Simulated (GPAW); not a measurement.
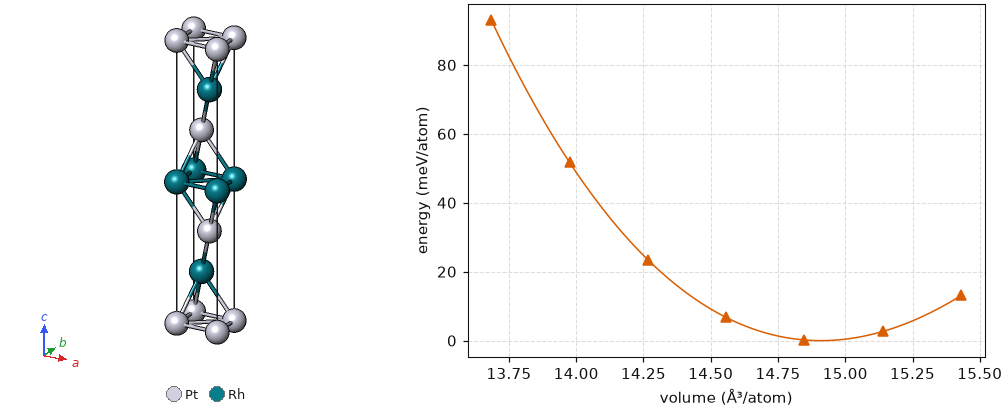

Plotted: energy against volume for PtRh, space group R-3m (No. 166). The conventional cell is drawn beside the plot.

Structure:
```yaml
crystal:
  lattice:
    - [1.37026, 0.79112, 4.47624]
    - [-1.37026, 0.79112, 4.47624]
    - [0.00000, -1.58224, 4.47624]
  atoms:
    - { symbol: Pt, position: [0.00000, 0.00000, 0.00000] }
    - { symbol: Rh, position: [0.50000, 0.50000, 0.50000] }
```

How it was computed, with GPAW 26.7.0: PAW DFT in plane waves, on a grid or in atomic orbitals, no spin polarisation; energies at scaled volumes of the given cell, shape and fractions fixed, counted from the fit's minimum, third-order Birch-Murnaghan fit. Level: PBE.

k mesh 11×11×11; occupations Fermi–Dirac; smearing width 0.05 eV; potentials GPAW PAW data sets (gpaw data 1.2.1); wave cutoff 600 eV; program settings basis pw.

This calculation gives: equilibrium volume 14.91 Å³/atom and bulk modulus 247 GPa.

Now the level changes from PBE to LDA. The second calculation uses k mesh 7×7×7. What happens?

The equilibrium volume falls from 14.91 to 14.01 Å³/atom (−6.0 %) and the bulk modulus rises from 247 to 306 GPa (+24 %). As usual, the local density approximation binds more tightly than this gradient-corrected functional.

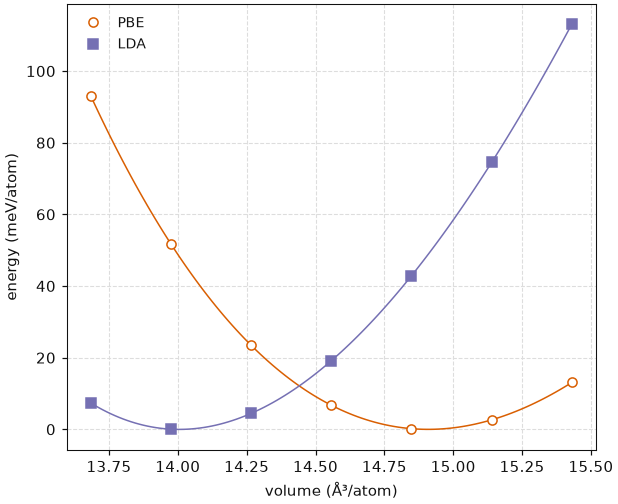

The two results together.

For PBE, limits of the calculation: spin-orbit coupling left out, heavy elements; shape and atomic fractions are frozen while scaling, which makes layered, chain and framework solids too stiff.

For LDA, limits of the calculation: coarse k mesh; spin-orbit coupling left out, heavy elements; shape and atomic fractions are frozen while scaling, which makes layered, chain and framework solids too stiff.

V0 and the bulk modulus come from third-order Birch–Murnaghan fits.

Wall-clock times with 2 atoms in the input: PBE equation of state, 5.4 min on 4 MPI ranks; LDA equation of state, 6 min on one thread. They ran on Arm Neoverse V2. The times give a sense of scale, and aren't a controlled comparison. The hosts were shared with other jobs.
